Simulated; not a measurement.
Run report: Pt$_{12}$S, geometry relaxation (part 1 of 3)

System: Pt$_{12}$S (slab, 13 atoms in the cell).
Method: DFT PBE+D3(BJ), scalar-relativistic, plane waves, PAW, no spin polarisation.

The structure derives from an entry of the Crystallography Open Database. The input holds or restrains some coordinates. Figures and captions count atoms from 1; the log counts them from 0 in places.

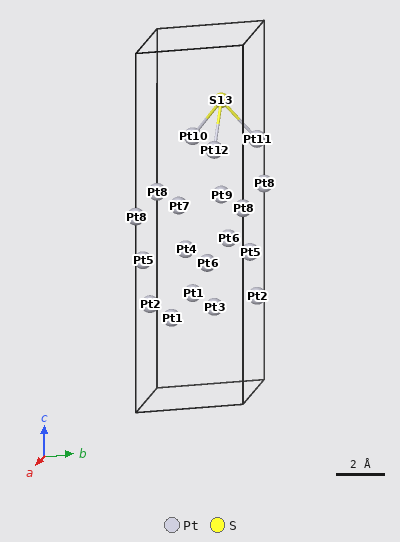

The structure as given in the input (ball-and-stick view of the cell of the calculation, with the vacuum cut short, seen slightly off an axis; atoms are numbered from 1 in the order of the input). An atom can appear more than once, as a periodic image.

Key numbers:

- outcome: converged under the restraints of the input
- electrons treated: 222
- free energy: −151183.5479 eV
- work function, top face: 4.89 eV
- work function, bottom face: 5.67 eV
- Fermi energy: 5.189 eV
- gap on the k-point mesh: none (metallic)
- final volume: 517.36 Å³
- work function (upper face): 4.89 eV
- largest force (length of the vector) at the end, held atoms and coordinates included: 0.339 eV/Å
- hardware: 4 threads of Intel Xeon (Sapphire Rapids), 64 GiB of memory available, shared host
- wall time: 53 s (CPU time 3.4 min)
- peak memory: 1.7 GiB

Notes:

The program warns: the exchange-correlation potential is rough where the density is thin. Spin–orbit coupling is left out, which matters for Pt.

The input:
```yaml
crystal:
  lattice:
    - [4.8115405478, 0.0, 0.0]
    - [-2.4057702739, 4.1669163458, 0.0]
    - [0.0, 0.0, 25.8045458987]
  atoms:
    - { symbol: Pt, position: [0.0, 0.3333333333, 0.329399325] }
    - { symbol: Pt, position: [0.3333333333, 0.0, 0.329399325] }
    - { symbol: Pt, position: [0.6666666667, 0.6666666667, 0.329399325] }
    - { symbol: Pt, position: [0.3333333333, 0.3333333333, 0.4172978671] }
    - { symbol: Pt, position: [0.6666666667, 0.0, 0.4172978671] }
    - { symbol: Pt, position: [0.0, 0.6666666667, 0.4172978671] }
    - { symbol: Pt, position: [0.6666666667, 0.3333333333, 0.5048849539] }
    - { symbol: Pt, position: [0.0, 0.0, 0.5048849539] }
    - { symbol: Pt, position: [0.3333333333, 0.6666666667, 0.5048849539] }
    - { symbol: Pt, position: [0.0, 0.3333333333, 0.5940586654] }
    - { symbol: Pt, position: [0.3333333333, 0.0, 0.5940586654] }
    - { symbol: Pt, position: [0.6666666667, 0.6666666667, 0.5940586654] }
    - { symbol: S, position: [0.3333333333, 0.6666666667, 0.6638138166] }
basis:
  ecutwfc: 420
kpoints:
  mp_grid: { grid: [6, 6, 1] }
hamiltonian:
  xc: pbe
  dispersion: d3bj
scf:
  occupations: { method: gaussian, width: 0.1 }
output:
  forces: true
  eigenvalues: true
  write_density: true
  write_potential: true
  elf: true
  volumetric_format: npy
relax:
  adjacent_minimum: "off"
  f_tol: 0.03
  max_steps: 70
  constraints: [{ sites: [0, 1, 2, 3, 4, 5] }]
efield:
  axis: 3
  dipole_correction: true
```

Launched with:
```bash
dft run input.yaml --threads 4 --pin off --max-ram 10240MiB --backend cpu --events-out ev --progress --plain --runs-dir out
```

Output:
```
Engine: dft, x86_64-unknown-linux-gnu
Pseudopotentials: kind: paw
Pseudopotential: Pt, paw, valence charge 18, recommended cutoff 420 eV (normal), Pt.paw
Pseudopotential: S, paw, valence charge 6, recommended cutoff 420 eV (normal), S.paw
Functional definition: PBE
  parameter kappa = 0.804
  parameter beta = 0.06672455060314922
  exchange = pbe_x(kappa = kappa, mu = beta*pi^2/3)
  correlation = pbe_c(beta = beta)
Crystal: 13 atoms, lattice volume = 517.363 Å³
Basis set: ecut = 420 eV, 9963 PW (Γ), exchange–correlation on 72×72×360 points (8 copies of the dense FFT grid, shifted against one another)
Bands: 134, of which v1, the nominal top of the filled ones, is band 111 counted from 1 (110 counted from 0)
Symmetry: 6 space group operations
Space group: P31m (ITA 157), of the structure as read, at distance tolerance 8.0e-5 Å
k-points: 7 of 36 (time reversal used)
Non-local potential: Pt, projectors of the file, l = 0: 3, l = 1: 2, l = 2: 2, l = 3: 1
Non-local potential: S, projectors of the file, l = 0: 2, l = 1: 2, l = 2: 2
PAW form: soft (Blöchl's): semilocal exchange-correlation on the pseudo side does not see the compensation charge
PAW one-centre angular grid: Pt, 590 points (default); XC on 64 Gauss nodes
PAW one-centre angular grid: S, 110 points (default); XC on 64 Gauss nodes
Initial density: superposition of atomic densities (neutral atoms: chi_scale 0, normalization atom), corrected by the library's trained network
Initial wavefunctions: pseudopotential atomic-orbital guess
Functional: x = pbe(κ = 0.804, μ = 0.2195149727645171), c = pbe(β = 0.06672455060314922)
SCF iter   1: F=—  HF=-151183.376661 eV  |F-HF|=—  |Δ(HF+E_count)|=         —  Δρ=9.49e-3  dr2=6.48e0  ethr=1.77e-3  p=0.013 e·Å  D=4.50e-3 V/Å  ΔV_dip=-0.12 eV  dr2_dipole=2.82e0  V_vac-E_F(+/−)=5.07/5.18 eV  ⟨swp⟩=7.1  Hψ=3975  notcnv=0  defer=27
efield: sawtooth ramp at fractional position 0.9466 (placed from the atoms, in the widest stretch of the axis that holds none; the zero of the levels goes with the place), width 0.1000; the density the first Hamiltonian is built on has a dipole p = 0.013 e·Å; the dipole correction subtracts the counter field D = 4.50e-3 V/Å, which shifts the + side's vacuum level by -0.12 eV against the − side's; the planar-averaged density in the ramp window peaks in size at 1.4e-5 e/Å³
preconditioner: auto → LDOS  [metal: Δε(μ)=0.034 eV  Ē_g=7.582 eV  σ=0.100 eV  W_gap=0.19  n_scr=108 (ndim 8)  ℏωp=18.3 eV  f_vac=0.569  D(μ)=19.36/eV (n_scr^D=122)  β→1.0]
SCF iter   2: F=—  HF=-151183.319928 eV  |F-HF|=—  |Δ(HF+E_count)|=   5.67e-2  Δρ=3.79e-3  dr2=1.62e-1  ethr=1.77e-3  p=0.062 e·Å  D=2.18e-2 V/Å  ΔV_dip=-0.56 eV  dr2_dipole=2.53e-2  V_vac-E_F(+/−)=5.07/5.63 eV  ⟨swp⟩=1.3  Hψ=1090  notcnv=0  defer=69
SCF iter   3: F=—  HF=-151183.314595 eV  |F-HF|=—  |Δ(HF+E_count)|=   5.33e-3  Δρ=2.18e-3  dr2=9.77e-2  ethr=7.29e-5  p=0.059 e·Å  D=2.08e-2 V/Å  ΔV_dip=-0.54 eV  dr2_dipole=1.20e-2  V_vac-E_F(+/−)=5.04/5.58 eV  ⟨swp⟩=2.7  Hψ=1710  notcnv=0  defer=79
SCF iter   4: F=—  HF=-151183.304395 eV  |F-HF|=—  |Δ(HF+E_count)|=   1.02e-2  Δρ=7.00e-4  dr2=1.07e-2  ethr=4.40e-5  p=0.066 e·Å  D=2.29e-2 V/Å  ΔV_dip=-0.59 eV  dr2_dipole=2.09e-4  V_vac-E_F(+/−)=5.06/5.65 eV  ⟨swp⟩=2.0  Hψ=1289  notcnv=0  defer=79
SCF iter   5: F=—  HF=-151183.303200 eV  |F-HF|=—  |Δ(HF+E_count)|=   1.19e-3  Δρ=3.72e-4  dr2=3.18e-3  ethr=4.81e-6  p=0.065 e·Å  D=2.27e-2 V/Å  ΔV_dip=-0.59 eV  dr2_dipole=1.30e-8  V_vac-E_F(+/−)=5.06/5.65 eV  ⟨swp⟩=2.3  Hψ=1332  notcnv=0  defer=73
SCF iter   6: F=—  HF=-151183.303093 eV  |F-HF|=—  |Δ(HF+E_count)|=   1.07e-4  Δρ=1.52e-4  dr2=6.74e-4  ethr=1.43e-6  p=0.065 e·Å  D=2.27e-2 V/Å  ΔV_dip=-0.59 eV  dr2_dipole=4.69e-7  V_vac-E_F(+/−)=5.06/5.65 eV  ⟨swp⟩=1.7  Hψ=1054  notcnv=0  defer=73
SCF iter   7: F=—  HF=-151183.303069 eV  |F-HF|=—  |Δ(HF+E_count)|=   2.42e-5  Δρ=8.34e-5  dr2=1.02e-4  ethr=3.03e-7  p=0.065 e·Å  D=2.28e-2 V/Å  ΔV_dip=-0.59 eV  dr2_dipole=7.15e-7  V_vac-E_F(+/−)=5.07/5.65 eV  ⟨swp⟩=1.7  Hψ=1211  notcnv=0  defer=70
SCF iter   8: F=-151183.303057 eV  HF=-151183.303072 eV  |F-HF|=1.54e-5  |Δ(HF+E_count)|=   3.34e-6  Δρ=3.12e-5  dr2=1.87e-5  ethr=1.01e-8  p=0.065 e·Å  D=2.28e-2 V/Å  ΔV_dip=-0.59 eV  dr2_dipole=1.26e-7  V_vac-E_F(+/−)=5.07/5.65 eV  ⟨swp⟩=22.7  Hψ=9843  notcnv=0
SCF 1 converged in 8 iterations: F = -151183.303057 eV  dr2 = 1.87e-5
  greatest PAW one-centre occupation: 1.000 electrons in one spin orbital (limit 2), on the Pt atom at site 7 (counted from 0), in its partial waves of l = 0
relax step   1: F+E_penalty+E_count = -151183.30305655 eV  Δ(F+E_penalty+E_count) = +0.000e0 eV  max|allowed force component| = 2.044e0 eV/Å  Δτ_max = 0.0000 Å  (8 SCF iters, dr2 threshold 2.25e-5 eV, accepted)
Initial density: handed on by an earlier stage of this run
Initial wavefunctions: those handed on with the density
iter 1 solved again at ethr=2.37e-4 eV; its pass at ethr=3.10e-3 eV (dr2=5.26e-1 eV) is discarded
SCF iter   1: F=—  HF=-151183.534221 eV  |F-HF|=—  |Δ(HF+E_count)|=         —  Δρ=5.81e-3  dr2=4.30e-1  ethr=2.37e-4  p=0.065 e·Å  D=2.28e-2 V/Å  ΔV_dip=-0.59 eV  dr2_dipole=1.54e-1  V_vac-E_F(+/−)=5.07/5.65 eV  ⟨swp⟩=2.0  Hψ=3156  notcnv=0  defer=80
efield: sawtooth ramp at fractional position 0.9466 (handed on by an earlier solve), width 0.1000; the density the first Hamiltonian is built on has a dipole p = 0.065 e·Å; the dipole correction subtracts the counter field D = 2.28e-2 V/Å, which shifts the + side's vacuum level by -0.59 eV against the − side's; the planar-averaged density in the ramp window peaks in size at 2.5e-6 e/Å³
preconditioner: auto → LDOS  [metal: Δε(μ)=0.059 eV  Ē_g=7.646 eV  σ=0.100 eV  W_gap=0.31  n_scr=108 (ndim 8)  ℏωp=18.3 eV  f_vac=0.570  D(μ)=17.57/eV (n_scr^D=122)  β→1.0]
SCF iter   2: F=—  HF=-151183.523683 eV  |F-HF|=—  |Δ(HF+E_count)|=   1.05e-2  Δρ=1.94e-3  dr2=7.76e-2  ethr=1.94e-4  p=0.086 e·Å  D=3.00e-2 V/Å  ΔV_dip=-0.77 eV  dr2_dipole=2.39e-2  V_vac-E_F(+/−)=4.90/5.68 eV  ⟨swp⟩=2.0  Hψ=1323  notcnv=0  defer=80
SCF iter   3: F=—  HF=-151183.516045 eV  |F-HF|=—  |Δ(HF+E_count)|=   7.64e-3  Δρ=8.14e-4  dr2=9.79e-3  ethr=3.50e-5  p=0.079 e·Å  D=2.75e-2 V/Å  ΔV_dip=-0.71 eV  dr2_dipole=5.63e-4  V_vac-E_F(+/−)=4.96/5.67 eV  ⟨swp⟩=2.0  Hψ=1366  notcnv=0  defer=80
SCF iter   4: F=—  HF=-151183.514027 eV  |F-HF|=—  |Δ(HF+E_count)|=   2.02e-3  Δρ=1.75e-4  dr2=3.39e-4  ethr=4.41e-6  p=0.080 e·Å  D=2.82e-2 V/Å  ΔV_dip=-0.73 eV  dr2_dipole=3.67e-6  V_vac-E_F(+/−)=4.94/5.67 eV  ⟨swp⟩=3.1  Hψ=1648  notcnv=0  defer=80
SCF iter   5: F=—  HF=-151183.514016 eV  |F-HF|=—  |Δ(HF+E_count)|=   1.13e-5  Δρ=7.30e-5  dr2=1.51e-4  ethr=1.53e-7  p=0.081 e·Å  D=2.82e-2 V/Å  ΔV_dip=-0.73 eV  dr2_dipole=2.21e-5  V_vac-E_F(+/−)=4.94/5.67 eV  ⟨swp⟩=2.1  Hψ=1551  notcnv=0  defer=80
SCF iter   6: F=-151183.513952 eV  HF=-151183.514010 eV  |F-HF|=5.87e-5  |Δ(HF+E_count)|=   5.53e-6  Δρ=4.09e-5  dr2=5.11e-5  ethr=4.50e-8  p=0.081 e·Å  D=2.82e-2 V/Å  ΔV_dip=-0.73 eV  dr2_dipole=1.28e-5  V_vac-E_F(+/−)=4.94/5.67 eV  ⟨swp⟩=21.4  Hψ=10098  notcnv=0
SCF 2 converged in 6 iterations: F = -151183.513952 eV  dr2 = 5.11e-5
relax step   2: F+E_penalty+E_count = -151183.51395178 eV  Δ(F+E_penalty+E_count) = -2.109e-1 eV  max|allowed force component| = 8.210e-1 eV/Å  Δτ_max = 0.0903 Å  (6 SCF iters, dr2 threshold 1.00e-4 eV, accepted)
SCF iter   1: F=—  HF=-151183.550426 eV  |F-HF|=—  |Δ(HF+E_count)|=         —  Δρ=2.54e-3  dr2=9.00e-2  ethr=5.60e-4  p=0.081 e·Å  D=2.82e-2 V/Å  ΔV_dip=-0.73 eV  dr2_dipole=3.22e-2  V_vac-E_F(+/−)=4.94/5.66 eV  ⟨swp⟩=3.7  Hψ=1810  notcnv=0  defer=81
efield: sawtooth ramp at fractional position 0.9466 (handed on by an earlier solve), width 0.1000; the density the first Hamiltonian is built on has a dipole p = 0.081 e·Å; the dipole correction subtracts the counter field D = 2.82e-2 V/Å, which shifts the + side's vacuum level by -0.73 eV against the − side's; the planar-averaged density in the ramp window peaks in size at 2.9e-6 e/Å³
preconditioner: auto → LDOS  [metal: Δε(μ)=0.048 eV  Ē_g=7.692 eV  σ=0.100 eV  W_gap=0.26  n_scr=108 (ndim 8)  ℏωp=18.3 eV  f_vac=0.572  D(μ)=16.76/eV (n_scr^D=108)  β→1.0]
SCF iter   2: F=—  HF=-151183.546664 eV  |F-HF|=—  |Δ(HF+E_count)|=   3.76e-3  Δρ=1.17e-3  dr2=1.84e-2  ethr=4.05e-5  p=0.092 e·Å  D=3.23e-2 V/Å  ΔV_dip=-0.83 eV  dr2_dipole=1.34e-3  V_vac-E_F(+/−)=4.84/5.67 eV  ⟨swp⟩=2.6  Hψ=1527  notcnv=0  defer=81
SCF iter   3: F=—  HF=-151183.543157 eV  |F-HF|=—  |Δ(HF+E_count)|=   3.51e-3  Δρ=5.64e-4  dr2=4.09e-3  ethr=8.28e-6  p=0.089 e·Å  D=3.11e-2 V/Å  ΔV_dip=-0.80 eV  dr2_dipole=7.50e-6  V_vac-E_F(+/−)=4.87/5.67 eV  ⟨swp⟩=2.4  Hψ=1565  notcnv=0  defer=81
SCF iter   4: F=—  HF=-151183.542103 eV  |F-HF|=—  |Δ(HF+E_count)|=   1.05e-3  Δρ=8.66e-5  dr2=1.17e-4  ethr=1.84e-6  p=0.089 e·Å  D=3.10e-2 V/Å  ΔV_dip=-0.80 eV  dr2_dipole=2.18e-5  V_vac-E_F(+/−)=4.87/5.67 eV  ⟨swp⟩=3.0  Hψ=1755  notcnv=0  defer=81
SCF iter   5: F=-151183.542062 eV  HF=-151183.542096 eV  |F-HF|=3.34e-5  |Δ(HF+E_count)|=   7.20e-6  Δρ=4.25e-5  dr2=3.64e-5  ethr=1.90e-8  p=0.089 e·Å  D=3.10e-2 V/Å  ΔV_dip=-0.80 eV  dr2_dipole=3.61e-6  V_vac-E_F(+/−)=4.87/5.67 eV  ⟨swp⟩=21.6  Hψ=10491  notcnv=0
SCF 3 converged in 5 iterations: F = -151183.542062 eV  dr2 = 3.64e-5
relax step   3: F+E_penalty+E_count = -151183.54206235 eV  Δ(F+E_penalty+E_count) = -2.811e-2 eV  max|allowed force component| = 3.393e-1 eV/Å  Δτ_max = 0.0792 Å  (5 SCF iters, dr2 threshold 4.21e-5 eV, accepted)
SCF iter   1: F=—  HF=-151183.549927 eV  |F-HF|=—  |Δ(HF+E_count)|=         —  Δρ=1.30e-3  dr2=1.08e-2  ethr=9.26e-5  p=0.089 e·Å  D=3.10e-2 V/Å  ΔV_dip=-0.80 eV  dr2_dipole=3.38e-3  V_vac-E_F(+/−)=4.87/5.67 eV  ⟨swp⟩=2.3  Hψ=1707  notcnv=0  defer=86
efield: sawtooth ramp at fractional position 0.9466 (handed on by an earlier solve), width 0.1000; the density the first Hamiltonian is built on has a dipole p = 0.089 e·Å; the dipole correction subtracts the counter field D = 3.10e-2 V/Å, which shifts the + side's vacuum level by -0.80 eV against the − side's; the planar-averaged density in the ramp window peaks in size at 2.8e-6 e/Å³
preconditioner: auto → LDOS  [metal: Δε(μ)=0.049 eV  Ē_g=7.649 eV  σ=0.100 eV  W_gap=0.26  n_scr=108 (ndim 8)  ℏωp=18.3 eV  f_vac=0.571  D(μ)=17.33/eV (n_scr^D=110)  β→1.0]
SCF iter   2: F=—  HF=-151183.548795 eV  |F-HF|=—  |Δ(HF+E_count)|=   1.13e-3  Δρ=5.58e-4  dr2=3.97e-3  ethr=4.86e-6  p=0.086 e·Å  D=3.01e-2 V/Å  ΔV_dip=-0.78 eV  dr2_dipole=4.01e-4  V_vac-E_F(+/−)=4.89/5.67 eV  ⟨swp⟩=2.6  Hψ=1799  notcnv=0  defer=87
SCF iter   3: F=—  HF=-151183.548182 eV  |F-HF|=—  |Δ(HF+E_count)|=   6.13e-4  Δρ=2.85e-4  dr2=1.32e-3  ethr=1.79e-6  p=0.086 e·Å  D=3.00e-2 V/Å  ΔV_dip=-0.77 eV  dr2_dipole=6.42e-6  V_vac-E_F(+/−)=4.89/5.67 eV  ⟨swp⟩=2.1  Hψ=1557  notcnv=0  defer=87
SCF iter   4: F=—  HF=-151183.547951 eV  |F-HF|=—  |Δ(HF+E_count)|=   2.31e-4  Δρ=1.01e-4  dr2=1.19e-4  ethr=5.94e-7  p=0.086 e·Å  D=3.02e-2 V/Å  ΔV_dip=-0.78 eV  dr2_dipole=6.00e-7  V_vac-E_F(+/−)=4.89/5.67 eV  ⟨swp⟩=2.0  Hψ=1288  notcnv=0  defer=87
SCF iter   5: F=-151183.547914 eV  HF=-151183.547929 eV  |F-HF|=1.52e-5  |Δ(HF+E_count)|=   2.22e-5  Δρ=3.02e-5  dr2=1.79e-5  ethr=8.37e-9  p=0.086 e·Å  D=3.02e-2 V/Å  ΔV_dip=-0.78 eV  dr2_dipole=2.43e-7  V_vac-E_F(+/−)=4.89/5.67 eV  ⟨swp⟩=20.3  Hψ=10035  notcnv=0
SCF 4 converged in 5 iterations: F = -151183.547914 eV  dr2 = 1.79e-5
```
